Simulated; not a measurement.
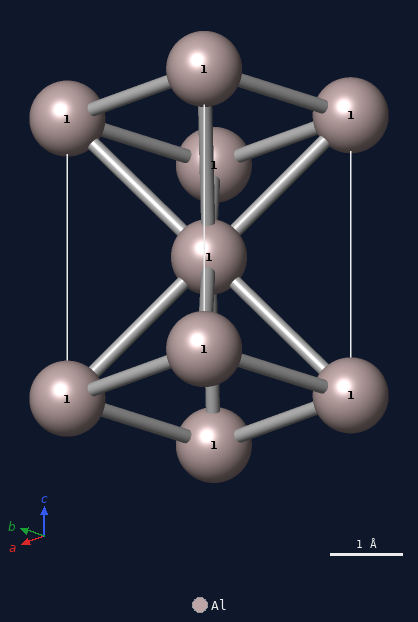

**Figure 1.** The structure as given in the input (ball-and-stick view of the cell 2 times as large as that of the calculation, set on its symmetry axes, seen at an oblique angle; atoms are numbered from 1 in the order of the input). An atom can appear more than once, as a periodic image.

**Run report: Al, single-point calculation**

Al (I4/mmm, 1 atom in the cell), computed with DFT PBE, scalar-relativistic, plane waves, PAW, no spin polarisation.

The structure derives from an entry of the Crystallography Open Database. It belongs to a series of runs on one base structure; here: ratio of the length along z to the lengths across it x 1.05, volume and fractional coordinates fixed. Figures and captions count atoms from 1; the log counts them from 0 in places.

The program's output
```
Engine: dft, x86_64-unknown-linux-gnu
Pseudopotentials: kind: paw
Pseudopotential: Al, paw, valence charge 3, recommended cutoff 420 eV (normal), Al.paw
Functional definition: PBE
  parameter kappa = 0.804
  parameter beta = 0.06672455060314922
  exchange = pbe_x(kappa = kappa, mu = beta*pi^2/3)
  correlation = pbe_c(beta = beta)
Crystal: 1 atoms, lattice volume = 16.582 Å³
Basis set: ecut = 420 eV, 331 PW (Γ), exchange–correlation on 40×40×40 points (8 copies of the dense FFT grid, shifted against one another)
Bands: 6, of which v1, the nominal top of the filled ones, is band 2 counted from 1 (1 counted from 0)
Symmetry: 16 space group operations
Space group: I4/mmm (ITA 139), of the structure as read, at distance tolerance 2.6e-5 Å
k-points: 834 of 10648
Non-local potential: Al, projectors of the file, l = 0: 2, l = 1: 2, l = 2: 1
PAW form: soft (Blöchl's): semilocal exchange-correlation on the pseudo side does not see the compensation charge
PAW one-centre angular grid: Al, 110 points (default); XC on 64 Gauss nodes
Initial density: superposition of atomic densities (neutral atoms: chi_scale 0, normalization atom), corrected by the library's trained network
Initial wavefunctions: pseudopotential atomic-orbital guess
Functional: x = pbe(κ = 0.804, μ = 0.2195149727645171), c = pbe(β = 0.06672455060314922)
SCF iter   1: F=—  HF=-537.500516 eV  |F-HF|=—  |Δ(HF+E_count)|=         —  Δρ=4.51e-4  dr2=9.58e-6  ethr=1.77e-3  ⟨swp⟩=4.6  Hψ=41730  notcnv=0
preconditioner: auto → none  [metal: Δε(μ)=0.009 eV  Ē_g=13.153 eV  σ=0.150 eV  W_gap=0.03  n_scr=0 (ndim 8)  ℏωp=15.8 eV  f_vac=0.000  D(μ)=0.41/eV (n_scr^D=0)]
SCF iter   2: F=—  HF=-537.500563 eV  |F-HF|=—  |Δ(HF+E_count)|=   4.67e-5  Δρ=2.29e-4  dr2=2.42e-6  ethr=3.19e-7  ⟨swp⟩=2.0  Hψ=12799  notcnv=0
iter 3 did not close the SCF: its close was put off for the readings that it lacked (scf_convergence_deferred on its scf_iter line)
SCF iter   3: F=-537.500573 eV  HF=-537.500573 eV  |F-HF|=2.75e-9  |Δ(HF+E_count)|=   1.04e-5  Δρ=1.14e-5  dr2=2.07e-8  ethr=8.08e-8  ⟨swp⟩=2.0  Hψ=5891  notcnv=0
iter 4 did not close the SCF: its close was put off for the readings that it lacked (scf_convergence_deferred on its scf_iter line)
SCF iter   4: F=-537.500573 eV  HF=-537.500573 eV  |F-HF|=5.78e-10  |Δ(HF+E_count)|=   1.66e-9  Δρ=3.76e-6  dr2=2.44e-9  ethr=6.89e-10  ⟨swp⟩=1.0  Hψ=4642  notcnv=0
iter 5 did not close the SCF: its close was put off for the readings that it lacked (scf_convergence_deferred on its scf_iter line)
SCF iter   5: F=-537.500573 eV  HF=-537.500573 eV  |F-HF|=8.19e-12  |Δ(HF+E_count)|=  5.17e-10  Δρ=3.71e-7  dr2=2.67e-11  ethr=8.13e-11  ⟨swp⟩=1.0  Hψ=4642  notcnv=0
SCF iter   6: F=-537.500573 eV  HF=-537.500573 eV  |F-HF|=2.27e-13  |Δ(HF+E_count)|=  5.46e-12  Δρ=7.24e-8  dr2=1.02e-12  ethr=1.00e-12  ⟨swp⟩=4.0  Hψ=18566  notcnv=0
SCF 1 converged in 6 iterations: F = -537.500573 eV  dr2 = 1.02e-12
  greatest PAW one-centre occupation: 0.447 electrons in one spin orbital (limit 2), on the Al atom at site 0 (counted from 0), in its partial waves of l = 0
SCF converged after 6 iterations
Free energy (F): -537.500573 eV
Harris-Foulkes:  -537.500573 eV  (|F-HF|=2.27e-13)
Internal energy: -537.495969 eV  (E = F + TS)
E sigma→0 (E₀):  -537.498271 eV
Entropy (-TS):   -0.004604 eV (-4.604 meV/atom)
Fermi energy:    7.890625 eV
--- Per-component energies (eV) ---
  E_band       = 10.456668
  E_kinetic    = 22.690858
  E_local      = 9.810386  (includes V_loc(G=0)·N_el)
  E_nonlocal   = 10.319207
  E_hartree    = 0.102125
  E_xc         = -39.698864
  E_vxc        = -28.913361  (∫ρ·V_xc dr)
  E_paw        = -467.330259  (= ΣΔE_a)
  E_vpaw       = -3.654671  (= ΣTr[D̂ρ^β])
  E_aug_tail   = -0.000002  (compensation charges beyond the density's cutoff)
  E_ewald      = -73.389420
  E_smearing   = -0.004604  (= −TS)
  E_closure    = 0.000000  (closes the sum)
  Σ components = -537.500573   (vs F -537.500573, Δ=0.00e0)
--- Forces (eV/Å), atoms counted from 1 ---
  atom   1  Al    -0.00000000    -0.00000000     0.00000000
  max |Σ_I F_I| component: 6.16e-33 eV/Å
--- Stress (GPa, compression-positive) ---
        0.655053       0.000000       0.000000
        0.000000       0.655053       0.000000
        0.000000       0.000000      -2.039488
  P = ⅓ Tr σ = -0.2431 GPa (-2.431 kbar)
--- Band table (eV; the first three rows and the last of 834) ---
  k-point 0: bands = ["-3.2003", "20.0552", "20.5971", "20.5971", "21.9108", "21.9108"]
  k-point 1: bands = ["-3.1442", "19.2534", "20.0769", "20.3836", "22.2138", "22.2540"]
  k-point 2: bands = ["-2.9763", "17.5358", "19.6120", "20.0014", "22.6037", "22.8595"]
  k-point 833: bands = ["4.5440", "5.6294", "13.4897", "14.0738", "14.0738", "17.5072"]
```

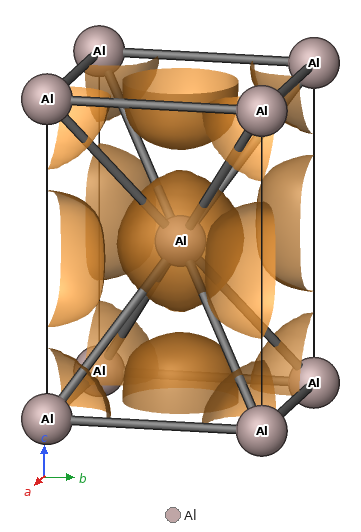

**Figure 2.** Isosurface of the ELF at 0.45 (orange), seen slightly off an axis. Core shells and regions of very low density are left out. Sticks mark near contacts. The outline is the cell set on symmetry axes. The ELF exceeds this value in one network that runs through the whole crystal, counted in one cell of 2 atoms. Profiles from the grid: Al–Al (2.82 Å): the ELF peaks at about 0.65 between the atoms. Al–Al (2.89 Å): the ELF is about 0.60 at the midpoint, which marks metallic bonding. The plotted fields are those of the smooth pseudo-waves, so they aren't physical inside the PAW spheres.

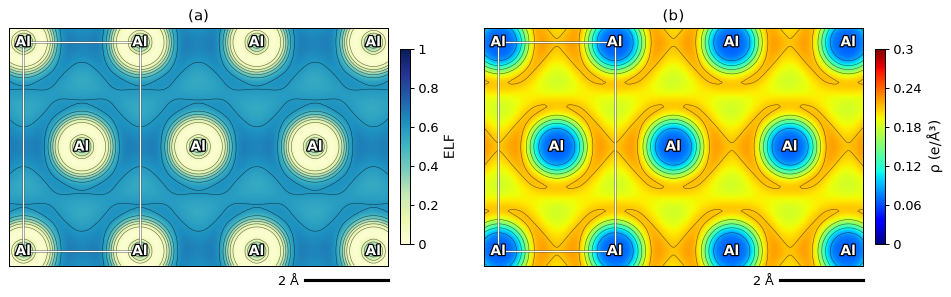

**Figure 3.** (a) ELF; (b) valence charge density (pseudo) on the (011) plane of the conventional cell. Atoms in the plane: Al. Al–Al (2.82 Å): ρ at the midpoint is about 0.21 e/Å³; the ELF peaks at about 0.65 between the atoms. Al–Al (2.89 Å): ρ is about 0.2 e/Å³ halfway; the ELF is about 0.60 at the midpoint, which marks nearly free electrons, as in a simple metal. Away from the nuclei the density in this plane falls to 0.18 e/Å³ at its lowest.

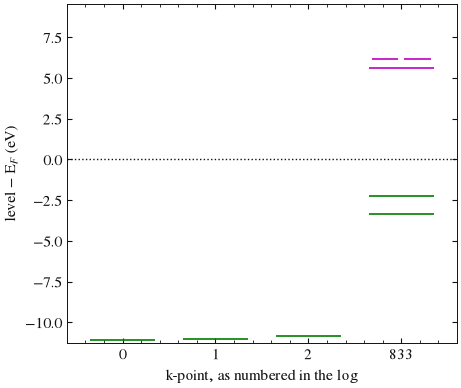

**Figure 4.** Kohn–Sham levels near the Fermi level (dotted) at the few k-points that the log prints; levels within 0.02 eV of each other stand side by side. The system is metallic on the full mesh.

This output came from the following input.

Input
```yaml
crystal:
  lattice:
    - [0.0, 1.9913294518, 2.0908959244]
    - [1.9913294518, 0.0, 2.0908959244]
    - [1.9913294518, 1.9913294518, 0.0]
  atoms:
    - { symbol: Al, position: [0.0, 0.0, 0.0] }
basis:
  ecutwfc: 420
kpoints:
  mp_grid: { grid: [22, 22, 22] }
hamiltonian:
  xc: pbe
scf:
  occupations: { method: gaussian, width: 0.15 }
output:
  forces: true
  stress: true
  eigenvalues: true
  write_density: true
  write_potential: true
  elf: true
  volumetric_format: npy
```

Run as:
```bash
dft run input.yaml --threads 1 --pin off --max-ram 2560MiB --backend cpu --events-out ev --progress --plain --runs-dir out
```

Results in brief

| quantity | value |
| --- | --- |
| outcome | converged |
| space group (tolerance 0.01 Å) | I4/mmm (139) |
| electrons treated | 3 |
| free energy | −537.5006 eV |
| Fermi energy | 7.891 eV |
| gap on the k-point mesh | none (metallic) |
| pressure | −0.24 GPa |
| largest force (length of the vector) | under 0.001 eV/Å |
| hardware | 1 thread of Intel Xeon (Sapphire Rapids), 32 GiB of memory available, shared host |
| wall time | 4.6 s |
| peak memory | 0.44 GiB |
